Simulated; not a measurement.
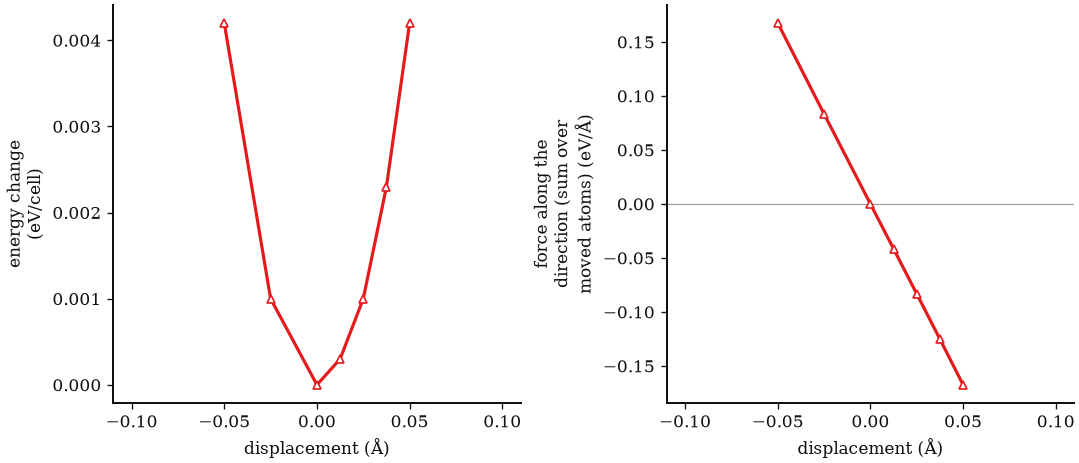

Plotted: energy change and force along the direction (sum over moved atoms) against displacement for MgAu, space group Pm-3m (No. 221).

Structure:
```xyz
2
Lattice="3.2590 0.0000 0.0000 0.0000 3.2590 0.0000 0.0000 0.0000 3.2590" Properties=species:S:1:pos:R:3 pbc="T T T"
Mg    1.6295    1.6295    1.6295
Au    0.0000    0.0000    0.0000
```

How it was computed, with an electronic-structure code: all atoms of one element of a crystal moved along a line, all else fixed, by plane-wave density functional theory with PAW datasets, free energies less that of the undisturbed cell; scalar-relativistic. Level: PBEsol, no spin polarisation.

wave cutoff 420 eV; k mesh 14×14×14; occupations Gaussian; smearing width 0.15 eV; k shift (0, 0, 0) (mesh steps); start as given; moved element Au; direction (−0.5774, −0.5774, −0.5774) (Cartesian unit vector).

The points at displacement −0.075, −0.025, 0.05 and 0.1 follow from computed ones by symmetry.

The points at displacement −0.1000 Å, −0.0750 Å, 0.0625 Å, 0.0750 Å, 0.0875 Å and 0.1000 Å are left out of the plot. What values does the calculation give there?

| displacement (Å) | energy change (eV/cell) | force along the direction (sum over moved atoms) (eV/Å) |
| --- | --- | --- |
| −0.1000 | 0.0168 | 0.3409 |
| −0.0750 | 0.0094 | 0.2531 |
| 0.0625 | 0.0065 | −0.2101 |
| 0.0750 | 0.0094 | −0.2531 |
| 0.0875 | 0.0129 | −0.2965 |
| 0.1000 | 0.0168 | −0.3409 |

Caveats: reference crystal is not relaxed.

Timing: 9 of the runs behind this (PBEsol single point; inputs of 2 atoms) took 4 to 17 s of wall time each (median 11 s), on one thread of Arm Neoverse V2. Launch command: `dft run input.yaml --threads 1 --pin off --max-ram 2560MiB --backend cpu --events-out ev --progress --plain --runs-dir out`. The hosts were shared, and the program was a development build.
